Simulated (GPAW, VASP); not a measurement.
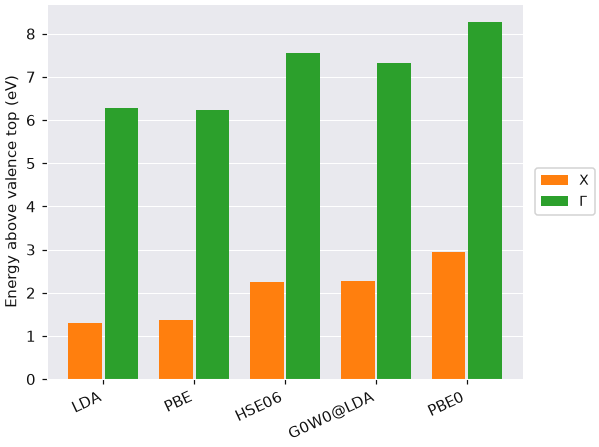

Lowest conduction level at each named k point, counted from the valence-band top at Γ, by several methods on one cell of zincblende SiC, space group F-43m (No. 216), 2 atoms in the primitive cell; cubic a = 4.358 Å. All runs are without spin-orbit coupling and carry no moments.

Q: How do the methods rank at X?

A: From low to high: LDA 1.31, PBE 1.36, HSE06 2.25, G0W0@LDA 2.28, PBE0 2.95 eV. Too close to rank are LDA against PBE (different potentials) and HSE06 against G0W0@LDA (different programs, potentials, meshes and cutoffs).

Q: Do the methods agree on which of these conduction levels is lowest?

A: Yes: all put it at X.

| method | program | X (eV) | Γ (eV) |
| --- | --- | --- | --- |
| LDA | VASP | 1.31 | 6.29 |
| PBE | VASP | 1.36 | 6.23 |
| HSE06 | VASP | 2.25 | 7.56 |
| G0W0@LDA | GPAW | 2.28 | 7.33 |
| PBE0 | VASP | 2.95 | 8.28 |

Settings. LDA: VASP PAW LDA potentials, release 64 (Si, C), 10×10×10 k mesh, 520 eV cutoff, Gaussian smearing of 0.03 eV (VASP 6.6.1). PBE: VASP PAW PBE potentials, release 64 (Si, C), 10×10×10 k mesh, 520 eV cutoff, Gaussian smearing of 0.03 eV (VASP). HSE06: VASP PAW PBE potentials, release 64 (Si, C), 10×10×10 k mesh, 520 eV cutoff, Gaussian smearing of 0.03 eV (VASP 6.6.1). G0W0@LDA: LDA, the program's PAW data sets (release 1.2.1) made for this functional, 6×6×6 k mesh, 650 eV cutoff, Fermi-Dirac smearing of 0.001 eV (GPAW), G0W0 with response cutoff 250 eV, frequency model plasmon pole and response bands 185, extrapolated in the response cutoff. PBE0: VASP PAW PBE potentials, release 64 (Si, C), 10×10×10 k mesh, 520 eV cutoff, Gaussian smearing of 0.03 eV (VASP 6.6.1).

These are five of the 20 methods that were run on this cell. The runs come from different programs and meshes, which adds differences of its own. LDA, GGA and most meta-GGA functionals understate gaps. HSE06 and PBE0: the PAW data sets were made with another functional. G0W0@LDA: the k mesh is coarse. G0W0@LDA: the quasiparticle gap is taken among the few k points that were corrected. G0W0@LDA: the long-wavelength limit can be off by a per cent or two.

Wall times: GPAW, 12 min on one thread. They ran on AMD EPYC 9R45 (Zen 5) or Intel Xeon Platinum 8488C (Sapphire Rapids). The times give a sense of scale, and aren't a controlled comparison. The hosts were shared with other jobs, which can slow a run.
